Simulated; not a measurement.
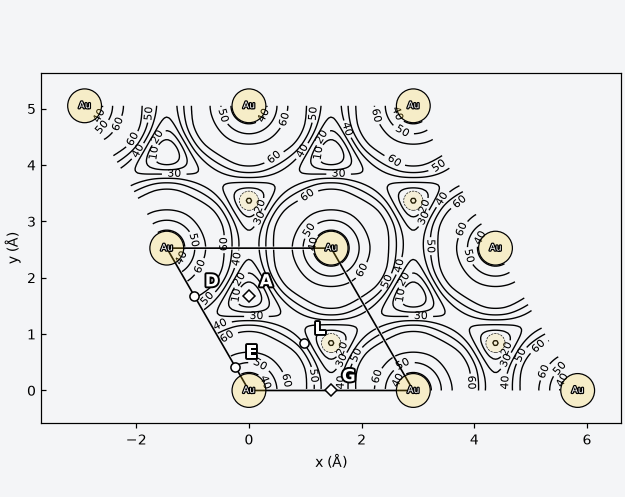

Si on an Au(001) slab cut from the P6_3/mmc phase, its upper half relaxed before the scan (4 atoms of substrate and one adsorbate in a 1 × 1 cell). 
- Si is moved over the surface cell; relaxed at each place: the height of the adsorbate's atoms; substrate rigid; the origin of the map has the adsorbate above Au4.
- Places are given modulo a cell vector. The map is drawn in real space over the plane of the surface.
- The scan uses a 6 × 6 grid; 10 points were computed and 26 follow by symmetry.
- Energies are in meV, from the lowest grid point.
- With one adsorbate in each 1 × 1 cell, its nearest image is 2.9 Å away, so neighbouring adsorbates interact.
- Method: DFT PBE, scalar-relativistic, plane waves, PAW. Settings: cutoff 420 eV, k-mesh 9×9×1, gaussian smearing 0.1 eV, no spin polarisation.

In the figure: contour lines labelled in meV, labelled circles for the atoms of the top layer and small ones for the second layer, the outline of one cell of the 2 × 2 shown, lettered points. Between grid points the surface is interpolated.

Question: What kind of point is each of A, G, L: minimum, saddle, maximum or slope?

Answer: A: minimum; G: saddle point; L: on a slope. (In these two coordinates alone; a stationary point may lie a little off the grid point.)

Question: Rank the lettered points by energy, lowest first.

Answer: A (0 meV), G (33 meV), L (40 meV), E (49 meV), D (62 meV).

Run time: the run behind this (5 atoms in its input) took 11 min of wall time on one thread of Arm Neoverse V1. The command was `dft run input.yaml --threads 1 --pin off --max-ram 3072MiB --backend cpu --events-out ev --progress --plain --runs-dir out`. The host was shared, and the program was a development build.
